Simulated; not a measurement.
## Single-point calculation, with input and output: MoSi₂

The run: single-point calculation of MoSi₂ (3 atoms in the cell). Method and program: DFT PBEsol, scalar-relativistic, plane waves, PAW, no spin polarisation.

The structure derives from an entry of the Crystallography Open Database. It belongs to a series of runs on one base structure; here: mode 7 (333.0 1/cm) frozen in, largest displacement +0.050 A. Figures and captions count atoms from 1; the log counts them from 0 in places.

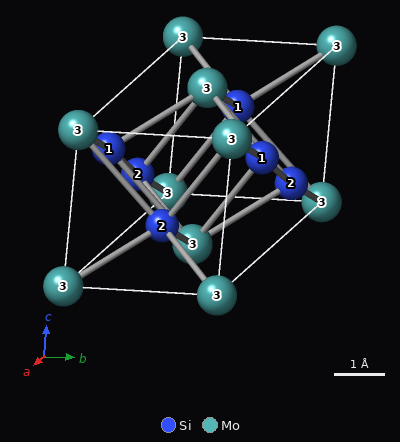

The input geometry (ball-and-stick view of the cell 2 times as large as that of the calculation, set on its symmetry axes, seen slightly off an axis; atoms are numbered from 1 in the order of the input). An atom can appear more than once, as a periodic image.

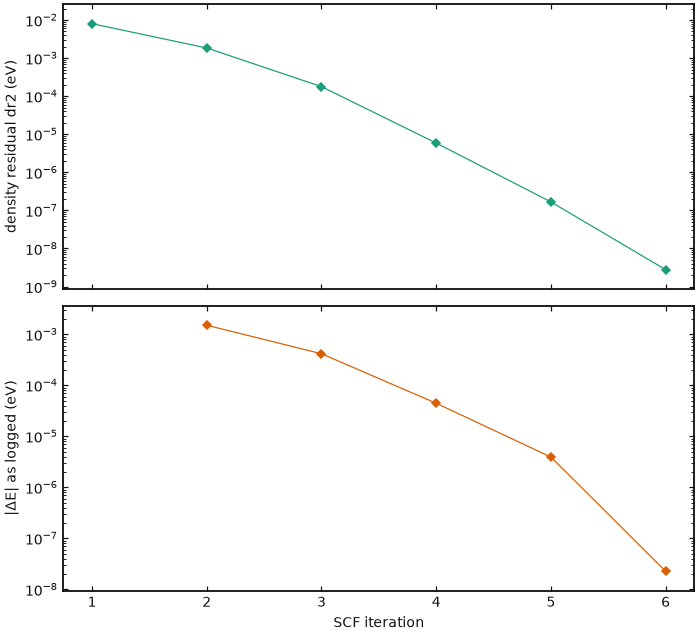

Convergence of the self-consistent field: density residual dr2 and size of the energy change against the SCF iteration. The residual falls at every step.

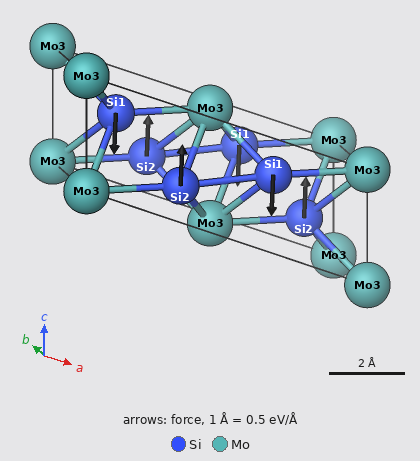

Forces on the atoms as black arrows (ball-and-stick view of the cell 2 times as large as that of the calculation, set on its symmetry axes, seen slightly off an axis; atoms are numbered from 1 in the order of the input). The largest act on Si1, Si2 (0.57 eV/Å). The geometry is not a stationary point of this energy.

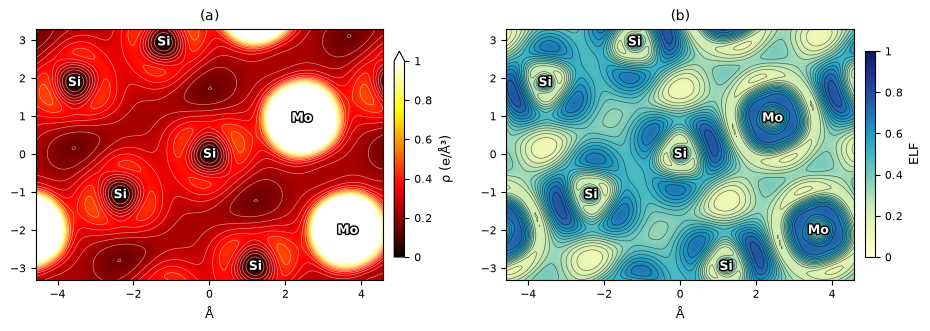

(a) valence electron density; (b) ELF on the (010) plane of the conventional cell. The section cuts through Si and Mo sites. Si–Si (2.58 Å): the density is about 0.33 e/Å³ at the midpoint, a local maximum along the line; the ELF is about 0.45 at the midpoint. Si–Mo (2.62 Å): ρ at the midpoint is about 0.4 e/Å³; the ELF is about 0.40 at the midpoint. Away from the nuclei the density in this plane falls to 0.15 e/Å³ at its lowest. The strong features right at Mo lie inside the PAW spheres (semicore, d or f shells) and say nothing about bonding. The fields are those of the smooth PAW valence density.

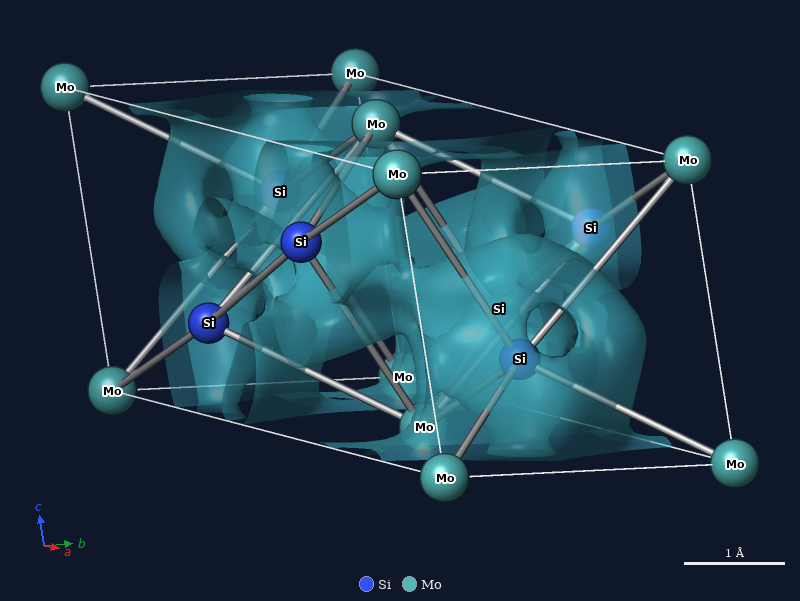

Isosurface of the ELF at 0.55 (cyan), seen slightly off an axis. Only the valence region is drawn (cores and ρ < 0.01 e/Å³ removed). Sticks mark near contacts. The outline is the cell set on symmetry axes. Along the contacts the grid gives the following. Si–Si (2.56 Å): the ELF peaks at about 0.70 between the atoms. Si–Mo (2.57 Å): the ELF is about 0.40 at the midpoint.

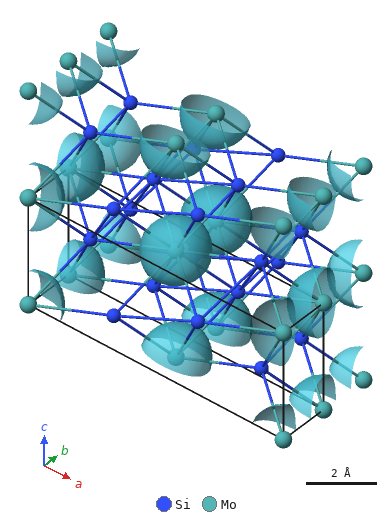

Isosurface of the valence pseudo-density at 0.6 e/Å³ (cyan), seen slightly off an axis. Sticks mark near contacts. The outline is the cell set on symmetry axes. At this value the density breaks into separate islands; it holds about 45 % of the electrons treated as valence (semicore included). It is pinched off along the Si–Si (2.56 Å), Si–Mo (2.57 Å) and Si–Mo (2.62 Å) contacts. On the grid the lowest density along these lines, outside the cores, is 0.36 e/Å³ (Si–Si, 2.56 Å), 0.42 e/Å³ (Si–Mo, 2.57 Å) and 0.4 e/Å³ (Si–Mo, 2.62 Å).

These pictures come from the run below.

## Input file
```yaml
crystal:
  lattice:
    - [-1.5950350805, 1.5950350805, 3.910692]
    - [1.5950350805, -1.5950350805, 3.910692]
    - [1.5950350805, 1.5950350805, -3.910692]
  atoms:
    - { symbol: Si, position: [0.3350596655, 0.319386029, -0.0156736365] }
    - { symbol: Si, position: [0.6649403345, 0.680613971, 0.0156736365] }
    - { symbol: Mo, position: [0.0, 0.0, 0.0] }
basis:
  ecutwfc: 420
kpoints:
  mp_grid: { grid: [20, 20, 20] }
hamiltonian:
  xc: pbesol
scf:
  occupations: { method: gaussian, width: 0.15 }
output:
  forces: true
  stress: true
  eigenvalues: true
  write_density: true
  write_potential: true
  elf: true
  volumetric_format: npy
```

Launched with:
```bash
dft run input.yaml --threads 2 --pin off --max-ram 5120MiB --backend cpu --events-out ev --progress --plain --runs-dir out
```

## Log
```
Engine: dft, aarch64-unknown-linux-gnu
Pseudopotentials: kind: paw
Pseudopotential: Si, paw, valence charge 4, recommended cutoff 420 eV (normal), Si.paw
Pseudopotential: Mo, paw, valence charge 14, recommended cutoff 420 eV (normal), Mo.paw
Functional definition: PBEsol
  exchange = pbesol_x
  correlation = pbesol_c
Crystal: 3 atoms, lattice volume = 39.797 Å³
Basis set: ecut = 420 eV, 769 PW (Γ), exchange–correlation on 64×64×64 points (8 copies of the dense FFT grid, shifted against one another)
Bands: 15, of which v1, the nominal top of the filled ones, is band 11 counted from 1 (10 counted from 0)
Symmetry: 4 space group operations
Space group: C2/m (ITA 12), of the structure as read, at distance tolerance 3.4e-5 Å
k-points: 2112 of 8000
Non-local potential: Si, projectors of the file, l = 0: 2, l = 1: 2, l = 2: 2
Non-local potential: Mo, projectors of the file, l = 0: 3, l = 1: 2, l = 2: 2, l = 3: 1
PAW form: soft (Blöchl's): semilocal exchange-correlation on the pseudo side does not see the compensation charge
PAW frozen core: Si, regenerated for the run's functional, and the local potential with it (the file was generated under x = pbe(κ = 0.804, μ = 0.2195149727645171), c = pbe(β = 0.06672455060314922))
PAW frozen core: Mo, regenerated for the run's functional, and the local potential with it (the file was generated under x = pbe(κ = 0.804, μ = 0.2195149727645171), c = pbe(β = 0.06672455060314922))
PAW one-centre angular grid: Si, 110 points (default); XC on 64 Gauss nodes
PAW one-centre angular grid: Mo, 590 points (default); XC on 64 Gauss nodes
Initial density: superposition of atomic densities (neutral atoms: chi_scale 0, normalization atom), corrected by the library's trained network
Initial wavefunctions: pseudopotential atomic-orbital guess
Functional: x = pbesol(κ = 0.804, μ = 0.12345679012345678), c = pbesol(β = 0.046)
SCF iter   1: F=—  HF=-6142.241319 eV  |F-HF|=—  |Δ(HF+E_count)|=         —  Δρ=5.25e-3  dr2=8.01e-3  ethr=1.77e-3  ⟨swp⟩=5.0  Hψ=178200  notcnv=0
preconditioner: auto → Kerker (q_TF=auto, 2.472 Å⁻¹)  [metal: Δε(μ)=0.004 eV  Ē_g=7.805 eV  σ=0.150 eV  W_gap=0.01  n_scr=10 (ndim 8)  ℏωp=22.0 eV  f_vac=0.000  D(μ)=0.24/eV (n_scr^D=0)]
SCF iter   2: F=—  HF=-6142.239820 eV  |F-HF|=—  |Δ(HF+E_count)|=   1.50e-3  Δρ=2.64e-3  dr2=1.84e-3  ethr=3.64e-5  ⟨swp⟩=1.3  Hψ=50280  notcnv=0
SCF iter   3: F=—  HF=-6142.239406 eV  |F-HF|=—  |Δ(HF+E_count)|=   4.14e-4  Δρ=6.37e-4  dr2=1.78e-4  ethr=8.38e-6  ⟨swp⟩=2.0  Hψ=52951  notcnv=0
SCF iter   4: F=—  HF=-6142.239361 eV  |F-HF|=—  |Δ(HF+E_count)|=   4.43e-5  Δρ=1.25e-4  dr2=5.87e-6  ethr=8.07e-7  ⟨swp⟩=2.6  Hψ=46901  notcnv=0
SCF iter   5: F=—  HF=-6142.239358 eV  |F-HF|=—  |Δ(HF+E_count)|=   3.91e-6  Δρ=2.13e-5  dr2=1.67e-7  ethr=2.67e-8  ⟨swp⟩=2.1  Hψ=44068  notcnv=0
SCF iter   6: F=-6142.239358 eV  HF=-6142.239358 eV  |F-HF|=1.19e-9  |Δ(HF+E_count)|=   2.26e-8  Δρ=3.03e-6  dr2=2.78e-9  ethr=4.55e-10  ⟨swp⟩=8.1  Hψ=196193  notcnv=0
SCF 1 converged in 6 iterations: F = -6142.239358 eV  dr2 = 2.78e-9
  greatest PAW one-centre occupation: 0.999 electrons in one spin orbital (limit 2), on the Mo atom at site 2 (counted from 0), in its partial waves of l = 0
SCF converged after 6 iterations
Free energy (F): -6142.239358 eV
Harris-Foulkes:  -6142.239358 eV  (|F-HF|=1.19e-9)
Internal energy: -6142.236671 eV  (E = F + TS)
E sigma→0 (E₀):  -6142.238014 eV
Entropy (-TS):   -0.002686 eV (-0.895 meV/atom)
Fermi energy:    16.080957 eV
--- Per-component energies (eV) ---
  E_band       = -44.102299
  E_kinetic    = 532.345817
  E_local      = -1144.774311  (includes V_loc(G=0)·N_el)
  E_nonlocal   = 194.942864
  E_hartree    = 426.412985
  E_xc         = -297.075295
  E_vxc        = -329.167816  (∫ρ·V_xc dr)
  E_paw        = -4141.779741  (= ΣΔE_a)
  E_vpaw       = -150.273468  (= ΣTr[D̂ρ^β])
  E_aug_tail   = 0.000044  (compensation charges beyond the density's cutoff)
  E_ewald      = -1712.581454
  E_core_change = 0.272421  (= ΣΔE_core)
  E_smearing   = -0.002686  (= −TS)
  E_closure    = -0.000000  (closes the sum)
  Σ components = -6142.239358   (vs F -6142.239358, Δ=0.00e0)
--- Forces (eV/Å), atoms counted from 1 ---
  atom   1  Si     0.57306873     0.00000000     0.02598883
  atom   2  Si    -0.57306873     0.00000000    -0.02598883
  atom   3  Mo     0.00000000     0.00000000     0.00000000
  max |Σ_I F_I| component: 0.00e0 eV/Å
--- Stress (GPa, compression-positive) ---
        0.202624       0.000000      -0.634902
        0.000000       0.560911       0.000000
       -0.634902       0.000000       0.244652
  P = ⅓ Tr σ = 0.3361 GPa (3.361 kbar)
--- Band table (eV; the first three rows and the last of 2112) ---
  k-point 0: bands = ["-44.5269", "-18.7255", "-18.6294", "-18.6180", "2.5803", "9.6156", "12.6830", "12.9383", "13.4240", "13.4596", "16.4733", "19.1032", "19.2557", "19.6442", "19.8045"]
  k-point 1: bands = ["-44.5259", "-18.7248", "-18.6355", "-18.6235", "2.6589", "9.6864", "12.3409", "12.9620", "13.2334", "13.8122", "16.1646", "18.9694", "19.3278", "19.5515", "19.7479"]
  k-point 2: bands = ["-44.5232", "-18.7234", "-18.6533", "-18.6385", "2.8917", "9.8873", "11.8473", "12.7139", "13.0341", "14.3487", "15.4009", "18.5688", "19.4352", "19.6469", "19.8284"]
  k-point 2111: bands = ["-44.5263", "-18.7500", "-18.6312", "-18.6212", "4.4949", "5.9214", "12.4567", "13.8330", "15.4699", "15.5080", "15.6112", "15.6460", "16.6165", "20.8314", "21.3083"]
```

## Key numbers

- outcome: converged
- space group (tolerance 0.01 Å): C2/m (12)
- electrons treated: 22
- free energy: −6142.2394 eV
- Fermi energy: 16.081 eV
- gap on the k-point mesh: none (metallic)
- pressure: 0.34 GPa
- largest force (length of the vector): 0.574 eV/Å
- hardware: 2 threads of Arm Neoverse V2, 24 GiB of memory available, shared host
- wall time: 43 s (CPU time 86 s)
- peak memory: 1.2 GiB
